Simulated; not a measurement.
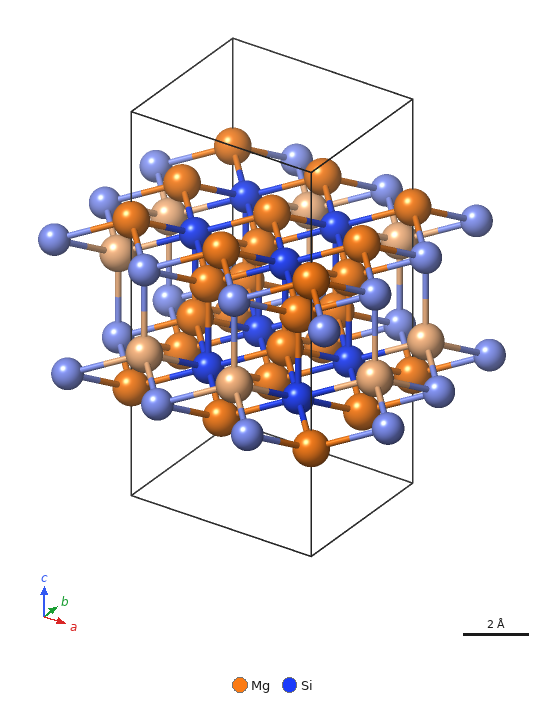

Fig. 1: The input geometry (ball-and-stick view of the cell of the calculation, with the vacuum cut short, seen slightly off an axis; neighbours outside the cell are drawn fainter). An atom can appear more than once, as a periodic image.

Geometry relaxation of Mg2Si (part 1 of 2)

The run: geometry relaxation of Mg2Si (slab, 24 atoms in the cell). Method and program: DFT PBE+D3(BJ), scalar-relativistic, plane waves, PAW, no spin polarisation.

The structure derives from an entry of the Crystallography Open Database. The input holds or restrains some coordinates. It belongs to a series of runs on one base structure; here: clean slab, lower planes held.

## The program's output
```
Engine: dft, x86_64-unknown-linux-gnu
Pseudopotentials: kind: paw
Pseudopotential: Mg, paw, valence charge 10, recommended cutoff 420 eV (normal), Mg.paw
Pseudopotential: Si, paw, valence charge 4, recommended cutoff 420 eV (normal), Si.paw
Functional definition: PBE
  parameter kappa = 0.804
  parameter beta = 0.06672455060314922
  exchange = pbe_x(kappa = kappa, mu = beta*pi^2/3)
  correlation = pbe_c(beta = beta)
Crystal: 24 atoms, lattice volume = 1461.132 Å³
Basis set: ecut = 420 eV, 28517 PW (Γ), exchange–correlation on 120×120×288 points (8 copies of the dense FFT grid, shifted against one another)
Bands: 120, of which v1, the nominal top of the filled ones, is band 96 counted from 1 (95 counted from 0)
Symmetry: 24 space group operations
k-points: 2 of 4
Non-local potential: Mg, projectors of the file, l = 0: 3, l = 1: 2, l = 2: 1
Non-local potential: Si, projectors of the file, l = 0: 2, l = 1: 2, l = 2: 2
PAW form: soft (Blöchl's): semilocal exchange-correlation on the pseudo side does not see the compensation charge
PAW one-centre angular grid: Mg, 110 points (default); XC on 64 Gauss nodes
PAW one-centre angular grid: Si, 110 points (default); XC on 64 Gauss nodes
Initial density: superposition of atomic densities (neutral atoms: chi_scale 0, normalization atom), corrected by the library's trained network
Initial wavefunctions: pseudopotential atomic-orbital guess
Functional: x = pbe(κ = 0.804, μ = 0.2195149727645171), c = pbe(β = 0.06672455060314922)
SCF iter   1: F=—  HF=-35869.938621 eV  |F-HF|=—  |Δ(HF+E_count)|=         —  Δρ=1.51e-3  dr2=7.45e-2  ethr=1.77e-3  p=0.000 e·Å  D=2.05e-15 V/Å  ΔV_dip=-0.00 eV  dr2_dipole=5.03e-8  V_vac-E_F(+/−)=2.44/2.44 eV  ⟨swp⟩=8.5  Hψ=1181  notcnv=0  defer=3
efield: sawtooth ramp at fractional position 0.9800 (placed from the atoms, in the widest stretch of the axis that holds none; the zero of the levels goes with the place), width 0.0400; the density the first Hamiltonian is built on has a dipole p = 0.000 e·Å; the dipole correction subtracts the counter field D = 2.05e-15 V/Å, which shifts the + side's vacuum level by -0.00 eV against the − side's; the planar-averaged density in the ramp window peaks in size at 3.3e-5 e/Å³
preconditioner: auto → Resta (q_TF=auto, 1.945 Å⁻¹)  ε∞=2.8  [insulator: Δε(μ)=0.663 eV  Ē_g=5.759 eV  σ=0.050 eV  W_gap=1.00  n_scr=186 (ndim 8)  ℏωp=7.8 eV  f_vac=0.579  D(μ)=0.00/eV (n_scr^D=0)  ε∞_Penn≈2.8  vacuum switching on, ρ_ref=2.4e-3 e/Å³]
SCF iter   2: F=—  HF=-35869.940361 eV  |F-HF|=—  |Δ(HF+E_count)|=   1.74e-3  Δρ=7.94e-4  dr2=2.28e-2  ethr=3.88e-5  p=-0.000 e·Å  D=-2.07e-5 V/Å  ΔV_dip=0.00 eV  dr2_dipole=1.71e-7  V_vac-E_F(+/−)=2.50/2.50 eV  ⟨swp⟩=2.5  Hψ=362  notcnv=0  defer=28
SCF iter   3: F=—  HF=-35869.942142 eV  |F-HF|=—  |Δ(HF+E_count)|=   1.78e-3  Δρ=2.77e-4  dr2=9.97e-3  ethr=1.19e-5  p=0.001 e·Å  D=7.87e-5 V/Å  ΔV_dip=-0.00 eV  dr2_dipole=3.35e-6  V_vac-E_F(+/−)=2.48/2.48 eV  ⟨swp⟩=2.0  Hψ=296  notcnv=0  defer=28
SCF iter   4: F=—  HF=-35869.941692 eV  |F-HF|=—  |Δ(HF+E_count)|=   4.51e-4  Δρ=1.14e-4  dr2=4.36e-4  ethr=5.19e-6  p=-0.001 e·Å  D=-6.89e-5 V/Å  ΔV_dip=0.00 eV  dr2_dipole=2.91e-6  V_vac-E_F(+/−)=2.51/2.51 eV  ⟨swp⟩=2.0  Hψ=268  notcnv=0  defer=28
SCF iter   5: F=—  HF=-35869.941944 eV  |F-HF|=—  |Δ(HF+E_count)|=   2.52e-4  Δρ=4.00e-5  dr2=7.51e-5  ethr=2.27e-7  p=0.001 e·Å  D=1.51e-4 V/Å  ΔV_dip=-0.00 eV  dr2_dipole=1.33e-5  V_vac-E_F(+/−)=2.50/2.51 eV  ⟨swp⟩=2.0  Hψ=268  notcnv=0  defer=28
SCF iter   6: F=—  HF=-35869.942023 eV  |F-HF|=—  |Δ(HF+E_count)|=   7.95e-5  Δρ=2.45e-5  dr2=2.08e-4  ethr=1.17e-8  p=-0.004 e·Å  D=-4.35e-4 V/Å  ΔV_dip=0.01 eV  dr2_dipole=1.13e-4  V_vac-E_F(+/−)=2.51/2.50 eV  ⟨swp⟩=43.0  Hψ=2717  notcnv=0  recentre
SCF iter   7: F=-35869.942005 eV  HF=-35869.942003 eV  |F-HF|=2.35e-6  |Δ(HF+E_count)|=   2.08e-5  Δρ=8.24e-6  dr2=2.41e-6  ethr=1.17e-8  p=0.000 e·Å  D=2.07e-5 V/Å  ΔV_dip=-0.00 eV  dr2_dipole=2.91e-7  V_vac-E_F(+/−)=2.50/2.51 eV  ⟨swp⟩=20.5  Hψ=1868  notcnv=0
SCF 1 converged in 7 iterations: F = -35869.942005 eV  dr2 = 2.41e-6
  greatest PAW one-centre occupation: 1.000 electrons in one spin orbital (limit 2), on the Mg atom at site 15 (counted from 0), in its partial waves of l = 0
relax step   1: F+E_penalty+E_count = -35869.94200495 eV  Δ(F+E_penalty+E_count) = +0.000e0 eV  max|allowed force component| = 5.325e-1 eV/Å  Δτ_max = 0.0000 Å  (7 SCF iters, dr2 threshold 2.25e-5 eV, accepted)
Initial density: handed on by an earlier stage of this run
Initial wavefunctions: those handed on with the density
iter 1 solved again at ethr=5.30e-5 eV; its pass at ethr=3.10e-3 eV (dr2=1.02e-1 eV) is discarded
SCF iter   1: F=—  HF=-35870.136013 eV  |F-HF|=—  |Δ(HF+E_count)|=         —  Δρ=1.56e-3  dr2=9.74e-2  ethr=5.30e-5  p=0.000 e·Å  D=2.07e-5 V/Å  ΔV_dip=-0.00 eV  dr2_dipole=6.21e-3  V_vac-E_F(+/−)=2.59/2.60 eV  ⟨swp⟩=2.0  Hψ=831  notcnv=0  defer=33
efield: sawtooth ramp at fractional position 0.9800 (handed on by an earlier solve), width 0.0400; the density the first Hamiltonian is built on has a dipole p = 0.000 e·Å; the dipole correction subtracts the counter field D = 2.07e-5 V/Å, which shifts the + side's vacuum level by -0.00 eV against the − side's; the planar-averaged density in the ramp window peaks in size at 9.7e-7 e/Å³
preconditioner: auto → Resta (q_TF=auto, 1.945 Å⁻¹)  ε∞=2.8  [insulator: Δε(μ)=0.681 eV  Ē_g=5.822 eV  σ=0.050 eV  W_gap=1.00  n_scr=186 (ndim 8)  ℏωp=7.8 eV  f_vac=0.591  D(μ)=0.00/eV (n_scr^D=0)  ε∞_Penn≈2.8  vacuum switching on, ρ_ref=2.5e-3 e/Å³]
SCF iter   2: F=—  HF=-35870.136910 eV  |F-HF|=—  |Δ(HF+E_count)|=   8.97e-4  Δρ=8.44e-4  dr2=2.21e-2  ethr=5.07e-5  p=-0.063 e·Å  D=-7.80e-3 V/Å  ΔV_dip=0.17 eV  dr2_dipole=8.70e-4  V_vac-E_F(+/−)=2.79/2.62 eV  ⟨swp⟩=2.0  Hψ=270  notcnv=0  defer=33
SCF iter   3: F=—  HF=-35870.143306 eV  |F-HF|=—  |Δ(HF+E_count)|=   6.40e-3  Δρ=4.85e-4  dr2=1.37e-2  ethr=1.15e-5  p=-0.043 e·Å  D=-5.32e-3 V/Å  ΔV_dip=0.11 eV  dr2_dipole=6.58e-3  V_vac-E_F(+/−)=2.77/2.65 eV  ⟨swp⟩=2.0  Hψ=266  notcnv=0  defer=33
SCF iter   4: F=—  HF=-35870.147177 eV  |F-HF|=—  |Δ(HF+E_count)|=   3.87e-3  Δρ=2.33e-4  dr2=1.05e-2  ethr=7.14e-6  p=-0.109 e·Å  D=-1.35e-2 V/Å  ΔV_dip=0.29 eV  dr2_dipole=2.76e-3  V_vac-E_F(+/−)=2.89/2.60 eV  ⟨swp⟩=2.0  Hψ=294  notcnv=0  defer=33
SCF iter   5: F=—  HF=-35870.146756 eV  |F-HF|=—  |Δ(HF+E_count)|=   4.21e-4  Δρ=8.85e-5  dr2=2.43e-4  ethr=5.47e-6  p=-0.101 e·Å  D=-1.26e-2 V/Å  ΔV_dip=0.27 eV  dr2_dipole=3.08e-5  V_vac-E_F(+/−)=2.90/2.64 eV  ⟨swp⟩=2.0  Hψ=245  notcnv=0  defer=33
SCF iter   6: F=—  HF=-35870.146872 eV  |F-HF|=—  |Δ(HF+E_count)|=   1.16e-4  Δρ=2.81e-5  dr2=2.03e-5  ethr=1.27e-7  p=-0.110 e·Å  D=-1.36e-2 V/Å  ΔV_dip=0.29 eV  dr2_dipole=6.06e-7  V_vac-E_F(+/−)=2.93/2.63 eV  ⟨swp⟩=2.5  Hψ=290  notcnv=0  defer=33
SCF iter   7: F=-35870.146890 eV  HF=-35870.146889 eV  |F-HF|=6.48e-7  |Δ(HF+E_count)|=   1.72e-5  Δρ=5.84e-6  dr2=1.13e-6  ethr=9.23e-9  p=-0.111 e·Å  D=-1.38e-2 V/Å  ΔV_dip=0.29 eV  dr2_dipole=5.75e-9  V_vac-E_F(+/−)=2.93/2.64 eV  ⟨swp⟩=27.5  Hψ=2474  notcnv=0
SCF 2 converged in 7 iterations: F = -35870.146890 eV  dr2 = 1.13e-6
relax step   2: F+E_penalty+E_count = -35870.14689005 eV  Δ(F+E_penalty+E_count) = -2.049e-1 eV  max|allowed force component| = 2.466e-1 eV/Å  Δτ_max = 0.1949 Å  (7 SCF iters, dr2 threshold 1.77e-5 eV, accepted)
SCF iter   1: F=—  HF=-35870.173459 eV  |F-HF|=—  |Δ(HF+E_count)|=         —  Δρ=3.76e-4  dr2=1.74e-2  ethr=2.61e-5  p=-0.111 e·Å  D=-1.38e-2 V/Å  ΔV_dip=0.29 eV  dr2_dipole=6.19e-3  V_vac-E_F(+/−)=2.91/2.62 eV  ⟨swp⟩=4.0  Hψ=461  notcnv=0  defer=33
efield: sawtooth ramp at fractional position 0.9800 (handed on by an earlier solve), width 0.0400; the density the first Hamiltonian is built on has a dipole p = -0.111 e·Å; the dipole correction subtracts the counter field D = -1.38e-2 V/Å, which shifts the + side's vacuum level by +0.29 eV against the − side's; the planar-averaged density in the ramp window peaks in size at 9.7e-7 e/Å³
preconditioner: auto → Resta (q_TF=auto, 1.945 Å⁻¹)  ε∞=2.8  [insulator: Δε(μ)=0.687 eV  Ē_g=5.836 eV  σ=0.050 eV  W_gap=1.00  n_scr=186 (ndim 8)  ℏωp=7.8 eV  f_vac=0.586  D(μ)=0.00/eV (n_scr^D=0)  ε∞_Penn≈2.8  vacuum switching on, ρ_ref=2.5e-3 e/Å³]
SCF iter   2: F=—  HF=-35870.174291 eV  |F-HF|=—  |Δ(HF+E_count)|=   8.32e-4  Δρ=2.98e-4  dr2=1.98e-2  ethr=9.07e-6  p=-0.168 e·Å  D=-2.09e-2 V/Å  ΔV_dip=0.45 eV  dr2_dipole=1.14e-2  V_vac-E_F(+/−)=2.98/2.54 eV  ⟨swp⟩=2.0  Hψ=307  notcnv=0  defer=35
SCF iter   3: F=—  HF=-35870.171775 eV  |F-HF|=—  |Δ(HF+E_count)|=   2.52e-3  Δρ=1.78e-4  dr2=8.60e-4  ethr=9.07e-6  p=-0.131 e·Å  D=-1.62e-2 V/Å  ΔV_dip=0.35 eV  dr2_dipole=3.79e-7  V_vac-E_F(+/−)=2.93/2.58 eV  ⟨swp⟩=2.0  Hψ=234  notcnv=0  defer=35
SCF iter   4: F=—  HF=-35870.172425 eV  |F-HF|=—  |Δ(HF+E_count)|=   6.50e-4  Δρ=7.48e-5  dr2=1.57e-4  ethr=4.48e-7  p=-0.126 e·Å  D=-1.56e-2 V/Å  ΔV_dip=0.33 eV  dr2_dipole=8.44e-6  V_vac-E_F(+/−)=2.92/2.58 eV  ⟨swp⟩=2.0  Hψ=284  notcnv=0  defer=35
SCF iter   5: F=—  HF=-35870.172472 eV  |F-HF|=—  |Δ(HF+E_count)|=   4.66e-5  Δρ=9.94e-6  dr2=8.02e-6  ethr=8.16e-8  p=-0.120 e·Å  D=-1.48e-2 V/Å  ΔV_dip=0.32 eV  dr2_dipole=1.60e-7  V_vac-E_F(+/−)=2.90/2.58 eV  ⟨swp⟩=2.0  Hψ=267  notcnv=0  defer=35
SCF iter   6: F=-35870.172473 eV  HF=-35870.172473 eV  |F-HF|=1.48e-7  |Δ(HF+E_count)|=   1.13e-6  Δρ=4.85e-6  dr2=1.02e-6  ethr=1.98e-9  p=-0.119 e·Å  D=-1.47e-2 V/Å  ΔV_dip=0.32 eV  dr2_dipole=2.60e-10  V_vac-E_F(+/−)=2.90/2.58 eV  ⟨swp⟩=24.5  Hψ=2329  notcnv=0
SCF 3 converged in 6 iterations: F = -35870.172473 eV  dr2 = 1.02e-6
relax step   3: F+E_penalty+E_count = -35870.17247295 eV  Δ(F+E_penalty+E_count) = -2.558e-2 eV  max|allowed force component| = 1.726e-2 eV/Å  Δτ_max = 0.0351 Å  (6 SCF iters, dr2 threshold 3.80e-6 eV, accepted)
iter 1 solved again at ethr=4.89e-10 eV; its pass at ethr=3.10e-3 eV (dr2=9.38e-7 eV) is discarded
SCF iter   1: F=—  HF=-35870.172155 eV  |F-HF|=—  |Δ(HF+E_count)|=         —  Δρ=4.96e-6  dr2=9.35e-7  ethr=4.89e-10  p=-0.119 e·Å  D=-1.47e-2 V/Å  ΔV_dip=0.32 eV  dr2_dipole=1.60e-10  V_vac-E_F(+/−)=2.90/2.58 eV  ⟨swp⟩=1.0  Hψ=568  notcnv=0
efield: sawtooth ramp at fractional position 0.9800 (handed on by an earlier solve), width 0.0400; the density the first Hamiltonian is built on has a dipole p = -0.119 e·Å; the dipole correction subtracts the counter field D = -1.47e-2 V/Å, which shifts the + side's vacuum level by +0.32 eV against the − side's; the planar-averaged density in the ramp window peaks in size at 9.7e-7 e/Å³
preconditioner: auto → Resta (q_TF=auto, 1.945 Å⁻¹)  ε∞=2.8  [insulator: Δε(μ)=0.696 eV  Ē_g=5.828 eV  σ=0.050 eV  W_gap=1.00  n_scr=186 (ndim 8)  ℏωp=7.8 eV  f_vac=0.586  D(μ)=0.00/eV (n_scr^D=0)  ε∞_Penn≈2.8  vacuum switching on, ρ_ref=2.5e-3 e/Å³]
SCF iter   2: F=—  HF=-35870.172473 eV  |F-HF|=—  |Δ(HF+E_count)|=   3.18e-4  Δρ=2.77e-6  dr2=2.32e-7  ethr=4.87e-10  p=-0.119 e·Å  D=-1.47e-2 V/Å  ΔV_dip=0.32 eV  dr2_dipole=2.97e-8  V_vac-E_F(+/−)=2.90/2.58 eV  ⟨swp⟩=2.0  Hψ=383  notcnv=0
SCF iter   3: F=—  HF=-35870.172473 eV  |F-HF|=—  |Δ(HF+E_count)|=   1.98e-7  Δρ=1.67e-6  dr2=1.51e-7  ethr=5.21e-11  p=-0.119 e·Å  D=-1.47e-2 V/Å  ΔV_dip=0.31 eV  dr2_dipole=1.15e-8  V_vac-E_F(+/−)=2.90/2.58 eV  ⟨swp⟩=13.5  Hψ=1394  notcnv=0
SCF iter   4: F=—  HF=-35870.172473 eV  |F-HF|=—  |Δ(HF+E_count)|=   1.40e-7  Δρ=1.07e-6  dr2=3.50e-7  ethr=5.21e-11  p=-0.119 e·Å  D=-1.47e-2 V/Å  ΔV_dip=0.32 eV  dr2_dipole=1.84e-7  V_vac-E_F(+/−)=2.90/2.58 eV  ⟨swp⟩=14.0  Hψ=1443  notcnv=0  recentre
SCF iter   5: F=-35870.172473 eV  HF=-35870.172473 eV  |F-HF|=2.76e-10  |Δ(HF+E_count)|=   3.99e-8  Δρ=2.78e-7  dr2=1.54e-9  ethr=5.21e-11  p=-0.119 e·Å  D=-1.47e-2 V/Å  ΔV_dip=0.31 eV  dr2_dipole=1.30e-11  V_vac-E_F(+/−)=2.90/2.58 eV  ⟨swp⟩=10.0  Hψ=1321  notcnv=0
SCF 4 converged in 5 iterations: F = -35870.172473 eV  dr2 = 1.54e-9
relax step   4: F+E_penalty+E_count = -35870.17247338 eV  Δ(F+E_penalty+E_count) = -4.348e-7 eV  max|allowed force component| = 1.751e-2 eV/Å  Δτ_max = 0.0000 Å  (5 SCF iters, accepted)
```

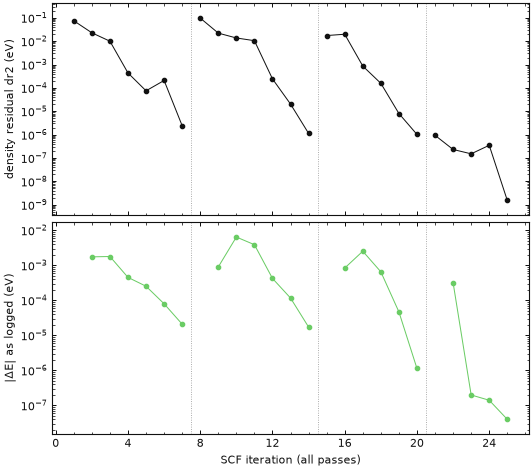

Fig. 2: Convergence of the self-consistent field: density residual dr2 and size of the energy change against the SCF iteration. The dotted lines part the SCF passes of the relaxation: geometry steps, rejected trials and re-solves on a re-selected basis. The passes take 7, 7, 6 and 5 iterations.

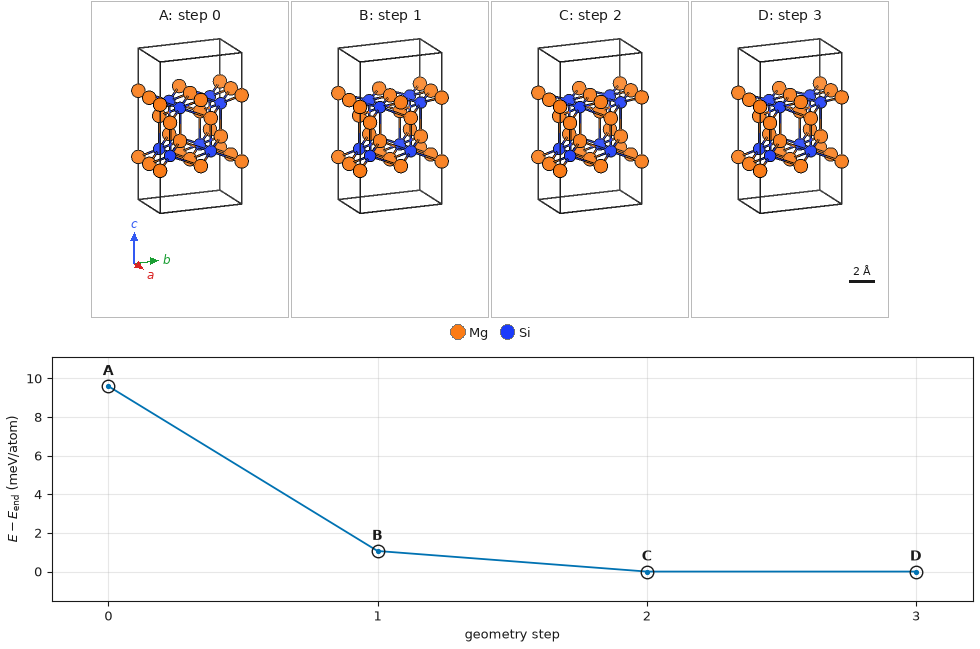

Fig. 3: Frames of the restrained relaxation (ball-and-stick view of the cell of the calculation, with the vacuum cut short (origin shifted), seen slightly off an axis) above the curves, on which the letters mark them (the first geometry is step 0 here and step 1 in the log).

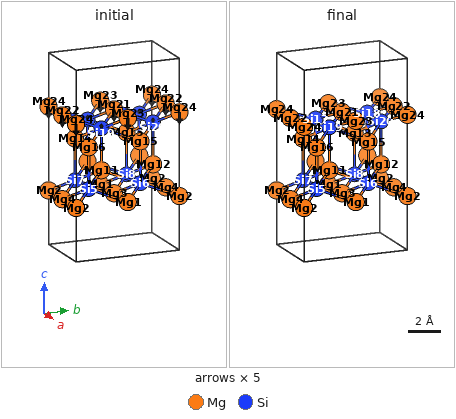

Fig. 4: Before (left) and after (right) the restrained relaxation, at one scale (ball-and-stick view of the cell of the calculation, with the vacuum cut short (origin shifted), seen slightly off an axis). The black arrows give the displacements, magnified 5 times. The largest moves, 0.17 Å, are those of Mg21, Mg22, Mg23 and Mg24. By element the largest moves are Mg 0.17 Å, Si 0.07 Å. The lattice vectors keep their values. Among the contacts that change: Si17–Mg21 2.717 → 2.648 Å, Mg10–Si18 2.717 → 2.783 Å, Mg13–Si17 2.717 → 2.745 Å, Si5–Mg16 2.717 → 2.701 Å. Among the angles that change: Si17–Mg21–Si19 109.5° → 113.8°. Over 3 geometry steps the energy falls by 9.6 meV per atom. The largest force component left free by the constraints goes from 0.53 to 0.018 eV/Å. (Atoms are counted from 1 in the order of the input.)

```
SCF converged after 5 iterations
Free energy (F): -35870.172473 eV
Harris-Foulkes:  -35870.172473 eV  (|F-HF|=2.76e-10)
Internal energy: -35870.172473 eV  (E = F + TS)
E sigma→0 (E₀):  -35870.172473 eV
Fermi energy:    0.412650 eV
Dipole field:    D = -0.014677 V/Å  (p = -0.118511 e·Å, saw-weighted, corrected)
Work function:   Φ+ = 2.8985 eV   Φ− = 2.5839 eV
Levels:          The Fermi level and band energies are counted from a zero that moves with the ramp; work functions are not
--- Per-component energies (eV) ---
  E_band       = -6748.550196
  E_kinetic    = 1520.086762
  E_local      = -107737.222368  (includes V_loc(G=0)·N_el)
  E_nonlocal   = 1736.723518
  E_hartree    = 49580.855900
  E_xc         = -895.989016
  E_vxc        = -960.112182  (∫ρ·V_xc dr)
  E_paw        = -8781.485033  (= ΣΔE_a)
  E_vpaw       = -469.639747  (= ΣTr[D̂ρ^β])
  E_aug_tail   = 0.000022  (compensation charges beyond the density's cutoff)
  E_efield     = 0.000870  (sawtooth field / dipole correction)
  E_vefield    = -0.089084  (∫n·V_field dr)
  E_ewald      = 28712.053390
  E_disp       = -5.196517  (pairwise vdW)
  E_smearing   = -0.000000  (= −TS)
  E_closure    = 0.000000  (closes the sum)
  Σ components = -35870.172473   (vs F -35870.172473, Δ=0.00e0)
--- Forces (eV/Å), atoms counted from 1 ---
  atom   1  Mg     0.00000000    -0.00000000     0.50866073
  atom   2  Mg     0.00000000    -0.00000000     0.50866073
  atom   3  Mg     0.00000000    -0.00000000     0.50866073
  atom   4  Mg     0.00000000    -0.00000000     0.50866073
  atom   5  Si    -0.00000000    -0.00000000    -0.55184635
  atom   6  Si    -0.00000000    -0.00000000    -0.55184635
  atom   7  Si    -0.00000000     0.00000000    -0.55184635
  atom   8  Si    -0.00000000     0.00000000    -0.55184635
  atom   9  Mg    -0.00000000     0.00000000     0.05167354
  atom  10  Mg    -0.00000000     0.00000000     0.05167354
  atom  11  Mg     0.00000000     0.00000000     0.05167354
  atom  12  Mg     0.00000000     0.00000000     0.05167354
  atom  13  Mg     0.00000000     0.00000000     0.00164520
  atom  14  Mg     0.00000000     0.00000000     0.00164520
  atom  15  Mg     0.00000000    -0.00000000     0.00164520
  atom  16  Mg     0.00000000    -0.00000000     0.00164520
  atom  17  Si     0.00000000     0.00000000    -0.01751349
  atom  18  Si     0.00000000     0.00000000    -0.01751349
  atom  19  Si     0.00000000     0.00000000    -0.01751349
  atom  20  Si     0.00000000     0.00000000    -0.01751349
  atom  21  Mg    -0.00000000    -0.00000000     0.00738031
  atom  22  Mg    -0.00000000    -0.00000000     0.00738031
  atom  23  Mg     0.00000000    -0.00000000     0.00738031
  atom  24  Mg    -0.00000000     0.00000000     0.00738031
  max |Σ_I F_I| component: 2.22e-7 eV/Å
--- Band table (eV) ---
```

A run of the PBE+D3(BJ) relaxation behind this (24 atoms in its input) took 35 s on 4 threads of Arm Neoverse V1, with a peak memory of 1.9 GiB. Launch command: `dft run input.yaml --threads 4 --pin off --max-ram 12288MiB --backend cpu --events-out ev --progress --plain --runs-dir out`. The host was shared with other jobs. The program was a development build.
